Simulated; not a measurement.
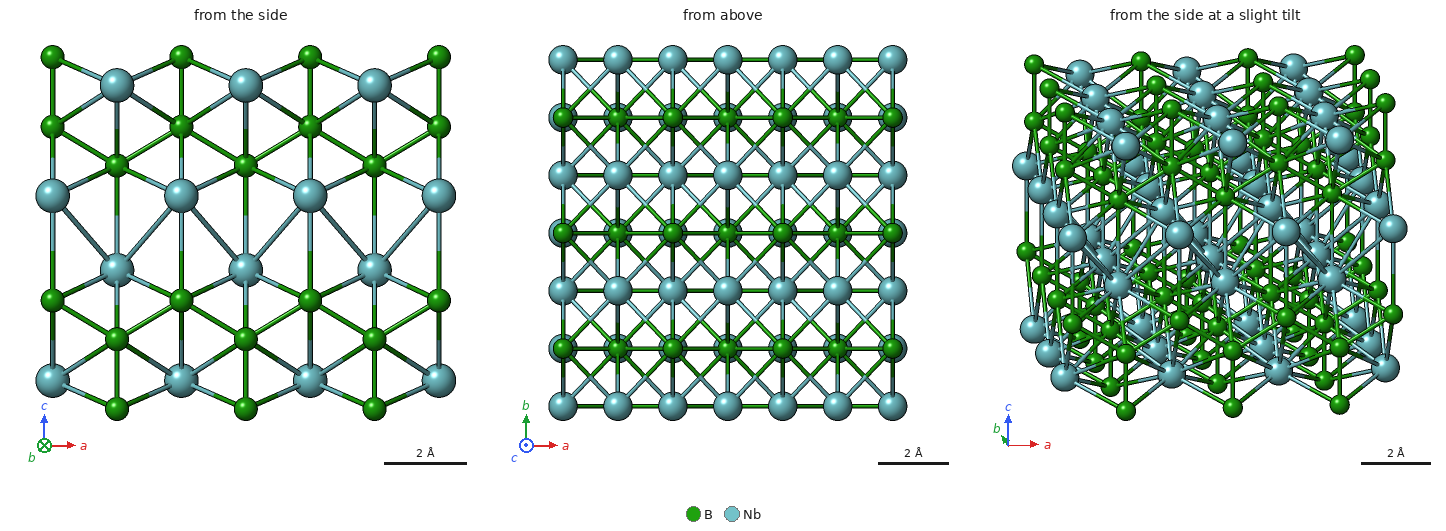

A ball-and-stick picture of a periodic slab, seen from the side, from above and from the side at a slight tilt. The surface normal points up in side views; the vacuum is left out. 3×3 cells are drawn in the plane, with atoms at the edges repeated.

The cell holds 4 Nb, 6 B. The slab was cut from bulk Nb3B4 (Immm).

> With which atoms do the two faces end?

The top face ends in B, the bottom face in B. The two faces are alike.

> How far does the slab extend along the normal?

About 9 Å from the lowest to the highest atom.

> State the number of planes and their content from above.

Ten planes: B / Nb / B / B / Nb / Nb / B / B / Nb / B.

> Index the surface.

(0 0 1).

Origin of the cell: a structure based on an entry of the Crystallography Open Database, from which, or from its relaxed cell, a slab was cut. The atoms were relaxed in a fixed cell with the program, DFT PBE, scalar-relativistic, plane waves, PAW.

Run time: the PBE relaxation behind this (10 atoms in its input) took 4.2 min of wall time on one thread (processor not recorded). The program was a development build.
